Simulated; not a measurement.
## Single-point calculation, with input and output: Ge6Se5 (part 2 of 2)

The same run, continued: Ge6Se5 (slab, 22 atoms in the cell); DFT PBEsol, scalar-relativistic, plane waves, PAW, no spin polarisation; cutoff 420 eV, 9×4×1 k-mesh, Gaussian smearing of 0.05 eV. The structure derives from an entry of the Crystallography Open Database. It belongs to a series of runs on one base structure; here: (0 0 1) slab cut from the bulk.

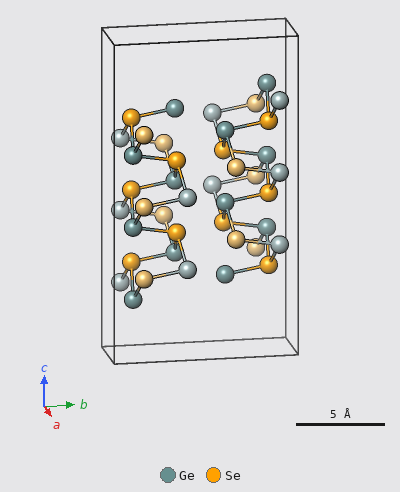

*The structure as given in the input (ball-and-stick view of the cell of the calculation, with the vacuum cut short, seen slightly off an axis; neighbours outside the cell are drawn fainter). An atom can appear more than once, as a periodic image.*

**Output, continued**
```
  k-point 1: bands = ["-46.5146", "-46.5146", "-46.5144", "-46.5144", "-46.4929", "-46.4929", "-46.4842", "-46.4842", "-46.4784", "-46.4784", "-46.2558", "-46.2558", "-46.2542", "-46.2542", "-46.2365", "-46.2365", "-46.2297", "-46.2297", "-46.2289", "-46.2289", "-46.2279", "-46.2279", "-46.2256", "-46.2256", "-46.2031", "-46.2030", "-46.2009", "-46.2008", "-46.1965", "-46.1965", "-46.1956", "-46.1956", "-46.1850", "-46.1850", "-46.1786", "-46.1786", "-46.1758", "-46.1758", "-46.1720", "-46.1717",
      "-46.1693", "-46.1688", "-46.1646", "-46.1646", "-46.1603", "-46.1601", "-46.1560", "-46.1560", "-46.1522", "-46.1522", "-23.3685", "-23.3685", "-23.3591", "-23.3591", "-23.3516", "-23.3516", "-23.3352", "-23.3352", "-23.3317", "-23.3317", "-23.0764", "-23.0764", "-23.0651", "-23.0651", "-23.0625", "-23.0625", "-23.0570", "-23.0570", "-23.0453", "-23.0453", "-23.0361", "-23.0361", "-23.0215", "-23.0212", "-23.0206", "-23.0205", "-23.0179", "-23.0175", "-23.0162", "-23.0162",
      "-23.0066", "-23.0065", "-23.0027", "-23.0027", "-22.9935", "-22.9935", "-22.9883", "-22.9883", "-22.9824", "-22.9821", "-22.9782", "-22.9780", "-22.9743", "-22.9739", "-22.9531", "-22.9530", "-22.9455", "-22.9452", "-22.9441", "-22.9433", "-22.9426", "-22.9408", "-22.9356", "-22.9356", "-22.9207", "-22.9200", "-22.9123", "-22.8983", "-22.8948", "-22.8926", "-13.0298", "-12.7622", "-12.6395", "-12.4255", "-12.2103", "-11.8408", "-11.6986", "-11.6683", "-11.3972", "-11.1923",
      "-7.4237", "-7.3011", "-6.8946", "-6.7278", "-6.3852", "-6.2355", "-6.0765", "-5.9837", "-5.5423", "-5.1758", "-4.6064", "-4.2956", "-3.6969", "-3.1772", "-2.3946", "-2.2772", "-1.9658", "-1.8914", "-1.5768", "-1.4505", "-1.4192", "-1.2854", "-1.1771", "-0.9901", "-0.9202", "-0.8338", "-0.6984", "-0.5755", "-0.5384", "-0.4246", "-0.4047", "-0.2314", "-0.1226", "-0.0188", "-0.0162", "0.2434", "0.3162", "0.4771", "0.6419", "0.6981",
      "0.8935", "1.1454", "2.0635", "2.1077", "2.3204", "2.4681", "2.7763", "2.8075", "3.0240", "3.1185", "3.1944", "3.3302", "3.4907", "3.4933", "3.5646", "3.9282", "3.9892", "4.0869", "4.1861", "4.2450", "4.2869", "4.4690", "4.5354", "4.5773", "4.8482", "5.0504", "5.2382", "5.3150", "5.4294", "5.4370", "5.6950", "5.7679", "5.8307", "5.9186", "6.0941", "6.3385", "6.3414"]
  k-point 2: bands = ["-46.5146", "-46.5146", "-46.5144", "-46.5144", "-46.4929", "-46.4929", "-46.4842", "-46.4842", "-46.4784", "-46.4784", "-46.2558", "-46.2558", "-46.2542", "-46.2542", "-46.2365", "-46.2365", "-46.2297", "-46.2297", "-46.2289", "-46.2289", "-46.2279", "-46.2279", "-46.2256", "-46.2256", "-46.2031", "-46.2030", "-46.2009", "-46.2008", "-46.1965", "-46.1965", "-46.1956", "-46.1956", "-46.1850", "-46.1850", "-46.1786", "-46.1786", "-46.1758", "-46.1758", "-46.1720", "-46.1717",
      "-46.1693", "-46.1688", "-46.1646", "-46.1646", "-46.1603", "-46.1601", "-46.1560", "-46.1560", "-46.1522", "-46.1522", "-23.3685", "-23.3685", "-23.3591", "-23.3591", "-23.3516", "-23.3516", "-23.3352", "-23.3352", "-23.3317", "-23.3317", "-23.0764", "-23.0764", "-23.0651", "-23.0651", "-23.0625", "-23.0625", "-23.0570", "-23.0570", "-23.0453", "-23.0453", "-23.0361", "-23.0361", "-23.0215", "-23.0212", "-23.0206", "-23.0205", "-23.0179", "-23.0175", "-23.0162", "-23.0162",
      "-23.0066", "-23.0066", "-23.0027", "-23.0027", "-22.9935", "-22.9935", "-22.9883", "-22.9883", "-22.9824", "-22.9821", "-22.9782", "-22.9780", "-22.9743", "-22.9739", "-22.9531", "-22.9531", "-22.9456", "-22.9452", "-22.9441", "-22.9432", "-22.9426", "-22.9409", "-22.9356", "-22.9356", "-22.9207", "-22.9200", "-22.9123", "-22.8983", "-22.8948", "-22.8926", "-12.9073", "-12.8961", "-12.5968", "-12.5368", "-12.2309", "-11.7906", "-11.5681", "-11.5460", "-11.4024", "-11.3955",
      "-7.2820", "-7.1558", "-6.9744", "-6.7821", "-6.5292", "-6.2942", "-6.2541", "-5.9858", "-5.5475", "-5.2041", "-4.5522", "-4.3331", "-3.0187", "-2.9650", "-2.4653", "-2.3318", "-1.8761", "-1.7571", "-1.7372", "-1.4374", "-1.4051", "-1.3800", "-1.2884", "-1.2513", "-0.9416", "-0.9249", "-0.6933", "-0.4943", "-0.4242", "-0.3628", "-0.3111", "-0.2883", "-0.2302", "-0.2202", "-0.1688", "-0.1625", "0.3573", "0.3713", "0.4601", "0.6208",
      "0.9622", "1.0279", "2.1017", "2.2145", "2.3316", "2.7203", "2.7966", "2.8551", "3.0696", "3.1255", "3.3484", "3.4289", "3.7121", "3.7466", "3.9025", "3.9250", "3.9607", "4.0911", "4.2065", "4.2618", "4.5834", "4.7523", "4.7732", "4.8054", "4.8286", "4.8919", "5.0181", "5.0299", "5.1131", "5.5795", "5.7091", "5.8228", "5.8486", "5.9298", "6.0328", "6.2231", "6.2304"]
  k-point 14: bands = ["-46.5147", "-46.5147", "-46.5139", "-46.5139", "-46.4930", "-46.4930", "-46.4842", "-46.4842", "-46.4783", "-46.4783", "-46.2559", "-46.2559", "-46.2539", "-46.2539", "-46.2365", "-46.2365", "-46.2298", "-46.2298", "-46.2290", "-46.2290", "-46.2275", "-46.2275", "-46.2254", "-46.2254", "-46.2032", "-46.2032", "-46.2005", "-46.2005", "-46.1965", "-46.1965", "-46.1957", "-46.1957", "-46.1848", "-46.1848", "-46.1784", "-46.1784", "-46.1759", "-46.1759", "-46.1719", "-46.1718",
      "-46.1692", "-46.1691", "-46.1646", "-46.1646", "-46.1601", "-46.1601", "-46.1561", "-46.1561", "-46.1520", "-46.1520", "-23.3623", "-23.3623", "-23.3603", "-23.3603", "-23.3566", "-23.3566", "-23.3349", "-23.3349", "-23.3303", "-23.3303", "-23.0756", "-23.0756", "-23.0656", "-23.0656", "-23.0590", "-23.0590", "-23.0582", "-23.0582", "-23.0487", "-23.0487", "-23.0354", "-23.0354", "-23.0236", "-23.0234", "-23.0204", "-23.0204", "-23.0129", "-23.0129", "-23.0112", "-23.0112",
      "-23.0095", "-23.0095", "-23.0011", "-23.0011", "-22.9929", "-22.9929", "-22.9910", "-22.9910", "-22.9837", "-22.9836", "-22.9755", "-22.9754", "-22.9725", "-22.9724", "-22.9526", "-22.9526", "-22.9494", "-22.9494", "-22.9473", "-22.9467", "-22.9367", "-22.9364", "-22.9330", "-22.9330", "-22.9217", "-22.9215", "-22.9074", "-22.9047", "-22.8921", "-22.8909", "-11.8149", "-11.8023", "-11.6703", "-11.6173", "-11.4929", "-11.4095", "-11.3885", "-11.3498", "-11.2806", "-11.2640",
      "-7.0551", "-7.0527", "-6.8016", "-6.7966", "-6.6915", "-6.6800", "-6.6181", "-6.5564", "-6.5221", "-6.4026", "-5.6671", "-5.5991", "-3.3797", "-3.3549", "-3.2887", "-3.2233", "-2.6880", "-2.6008", "-2.5022", "-2.3850", "-2.3442", "-2.1653", "-2.1376", "-2.0753", "-1.8744", "-1.7479", "-1.6557", "-1.5387", "-1.3163", "-1.1329", "-1.0370", "-0.9545", "-0.7175", "-0.7169", "-0.3834", "-0.3797", "-0.1655", "-0.1014", "-0.0599", "0.0079",
      "0.0705", "0.0711", "1.5992", "1.8648", "2.1823", "2.4071", "2.4319", "2.6438", "3.0631", "3.0895", "3.1262", "3.5221", "3.7163", "3.8953", "3.9423", "3.9907", "4.2053", "4.2331", "4.2833", "4.3025", "4.4189", "4.6960", "4.8191", "5.0417", "5.0614", "5.1924", "5.3815", "5.4458", "5.4805", "5.6936", "5.7865", "5.8844", "6.0009", "6.0220", "7.0911", "7.1069", "7.2598"]
```

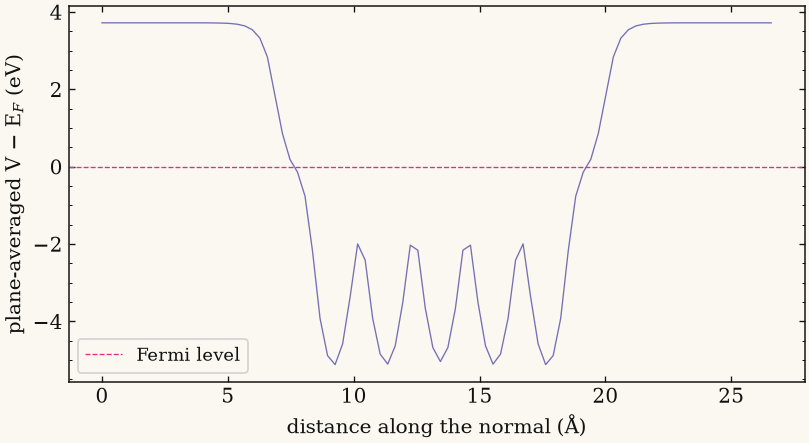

*Plane average of the electrostatic potential energy of an electron across the cell, from the Fermi level.*

The vacuum level lies 3.72 eV above the Fermi level.

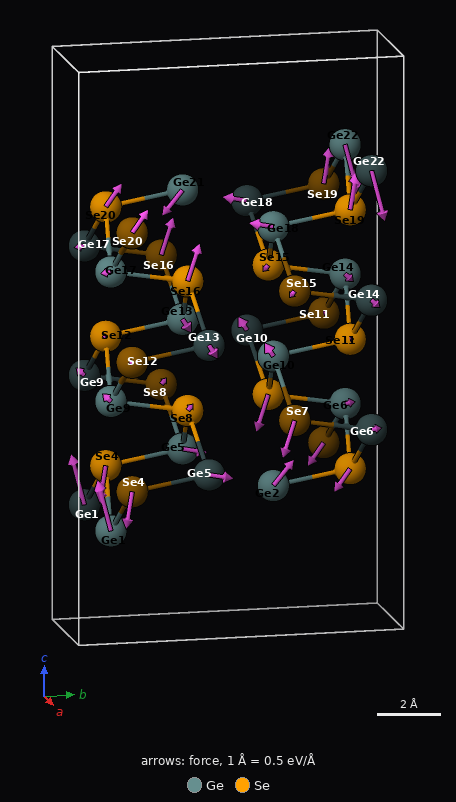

*Forces on the atoms as pink arrows (ball-and-stick view of the cell of the calculation, with the vacuum cut short, seen slightly off an axis; neighbours outside the cell are drawn fainter; atoms are numbered from 1 in the order of the input).*

The largest act on Ge1, Ge22 (0.89 eV/Å); Se7, Se16 (0.67 eV/Å); Se4, Se19 (0.64 eV/Å); Ge2, Ge21 (0.55 eV/Å), among others. The geometry is not a stationary point of this energy.

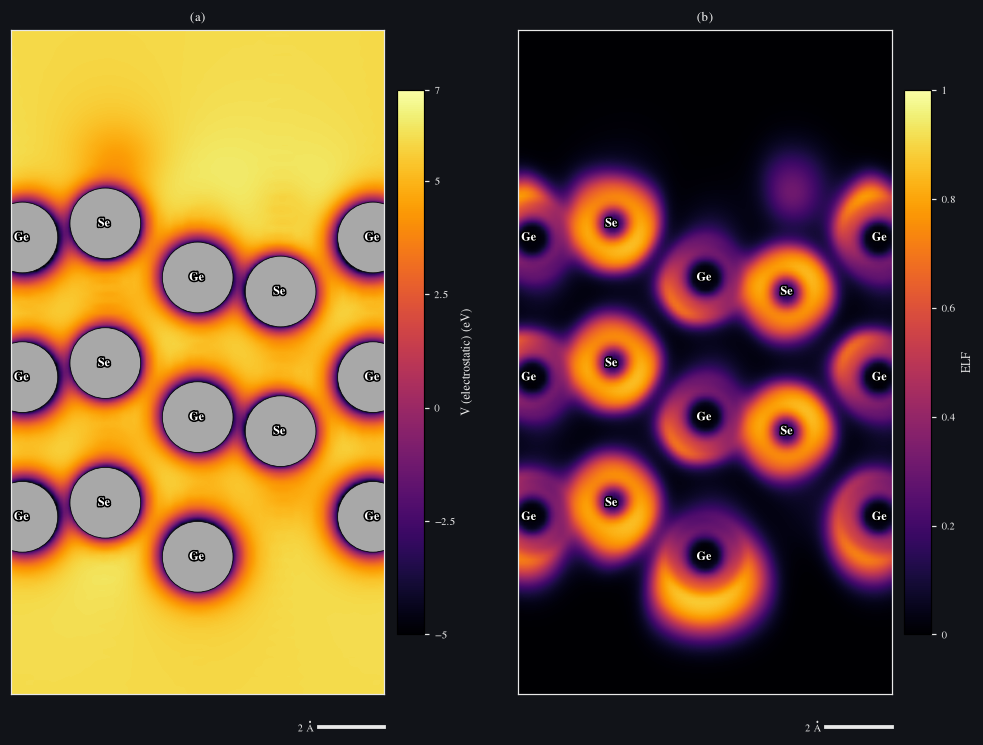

*(a) electrostatic potential energy of an electron; (b) electron localisation function on the (100) plane of the calculation cell, a cut from vacuum to vacuum. Grey discs, where drawn, cover atomic cores.*

Atoms in the plane: Ge and Se. Ge–Se (2.57 Å): the ELF is about 0.65 at the midpoint. In a PAW calculation such maps are meaningful between the atoms, not at the nuclei.

The run was set up as follows.

**Input file**
```yaml
crystal:
  lattice:
    - [3.8543821091, 0.0, 0.0]
    - [0.0, 10.7114879443, 0.0]
    - [0.0, 0.0, 26.8893566553]
  atoms:
    - { symbol: Ge, position: [0.75, 0.1192736146, 0.2789207677] }
    - { symbol: Ge, position: [0.75, 0.6192736146, 0.3243301582] }
    - { symbol: Se, position: [0.75, 0.8557849363, 0.340317191] }
    - { symbol: Se, position: [0.25, 0.1442150637, 0.3422835497] }
    - { symbol: Ge, position: [0.25, 0.3807263854, 0.3582705825] }
    - { symbol: Ge, position: [0.25, 0.8807263854, 0.403679973] }
    - { symbol: Se, position: [0.25, 0.6442150637, 0.4196670058] }
    - { symbol: Se, position: [0.75, 0.3557849363, 0.4216333645] }
    - { symbol: Ge, position: [0.75, 0.1192736146, 0.4376203973] }
    - { symbol: Ge, position: [0.75, 0.6192736146, 0.4830297879] }
    - { symbol: Se, position: [0.75, 0.8557849363, 0.4990168206] }
    - { symbol: Se, position: [0.25, 0.1442150637, 0.5009831794] }
    - { symbol: Ge, position: [0.25, 0.3807263854, 0.5169702121] }
    - { symbol: Ge, position: [0.25, 0.8807263854, 0.5623796027] }
    - { symbol: Se, position: [0.25, 0.6442150637, 0.5783666355] }
    - { symbol: Se, position: [0.75, 0.3557849363, 0.5803329942] }
    - { symbol: Ge, position: [0.75, 0.1192736146, 0.596320027] }
    - { symbol: Ge, position: [0.75, 0.6192736146, 0.6417294175] }
    - { symbol: Se, position: [0.75, 0.8557849363, 0.6577164503] }
    - { symbol: Se, position: [0.25, 0.1442150637, 0.659682809] }
    - { symbol: Ge, position: [0.25, 0.3807263854, 0.6756698418] }
    - { symbol: Ge, position: [0.25, 0.8807263854, 0.7210792323] }
basis:
  ecutwfc: 420
kpoints:
  mp_grid: { grid: [9, 4, 1] }
hamiltonian:
  xc: pbesol
scf:
  occupations: { method: gaussian, width: 0.05 }
output:
  forces: true
  stress: true
  eigenvalues: true
  write_density: true
  write_potential: true
  elf: true
  volumetric_format: npy
efield:
  axis: 3
  dipole_correction: true
  ramp_width: 0.04
```

Launched with:
```bash
dft run input.yaml --threads 2 --pin off --max-ram 5120MiB --backend cpu --events-out ev --progress --plain --runs-dir out
```

**Results in brief**

| quantity | value |
| --- | --- |
| outcome | converged |
| electrons treated | 328 |
| free energy | −105282.5326 eV |
| work function, top face | 3.72 eV |
| work function, bottom face | 3.72 eV |
| Fermi energy | 2.149 eV |
| gap on the k-point mesh | none (metallic) |
| work function (upper face) | 3.72 eV |
| largest force (length of the vector) | 0.895 eV/Å |
| hardware | 2 threads of Intel Xeon (Granite Rapids), 32 GiB of memory available, shared host |
| wall time | 2.4 min (CPU time 4.8 min) |
| peak memory | 3.6 GiB |
